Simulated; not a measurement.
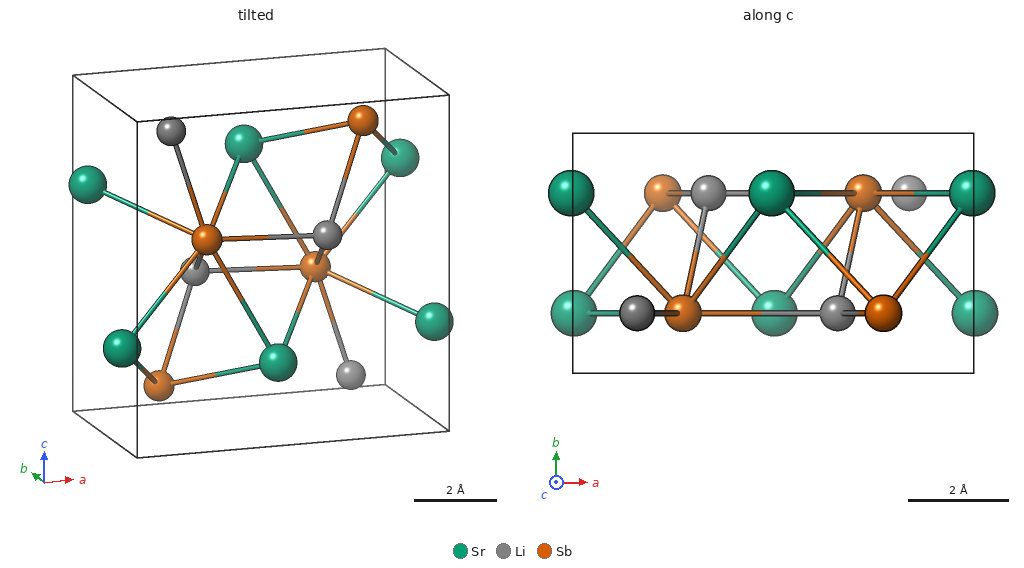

The image is a ball-and-stick drawing of a crystal, viewed slightly off an axis and along the c axis. The edges of the conventional unit cell are marked. Cell: a = 8.09 Å, b = 4.84 Å, c = 8.50 Å, α = 90.00°, β = 90.00°, γ = 90.00°.

The structure is a structure as deposited in the Crystallography Open Database, scaled to 101.7 % of the listed volume; no relaxation was done. It went into a calculation with the program.

### State composition, symmetry and coordination.

Formula: SrLiSb. The atoms follow space group Pnma (No. 62); the Bravais lattice is primitive orthorhombic. There are 12 atoms in the cell: 4 Sr, 4 Li, 4 Sb. Li bonds to four Sb in a distorted tetrahedral arrangement at about 2.9 to 3.1 Å. The neighbours of Sb are six Sr and four Li (about 3.4 to 3.7 Å to Sr, 2.9 to 3.1 Å to Li). The bonds build a three-dimensional framework.

Run with DFT, PAW plane waves, BLYP and these settings: a 420 eV plane-wave basis, 3×5×3 k-points, Fermi-Dirac smearing of 0.021 eV, no spin polarisation.

### Is it conducting or gapped at this level?

A semiconductor at this level, with a gap of 0.83 eV on the k-mesh.

### What are the atomic charges by Bader's partition?

Sr +1.29 e; Li +0.83 e; Sb -2.12 e.

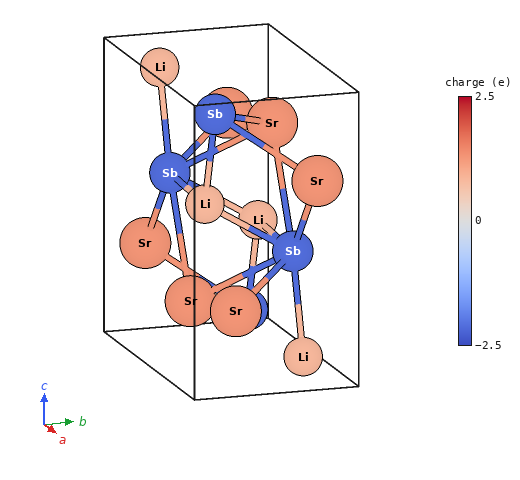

The atoms coloured by those charges. The run's cell of 12 atoms is drawn.

### Are forces and stress small enough to call this relaxed?

No. The largest force is 0.03 eV/Å. The pressure is 1.2 GPa, so the cell would expand.

Cost: the run behind this (12 atoms in its input) took 2 min (wall time) on 2 threads (processor not recorded). The program was a development build.
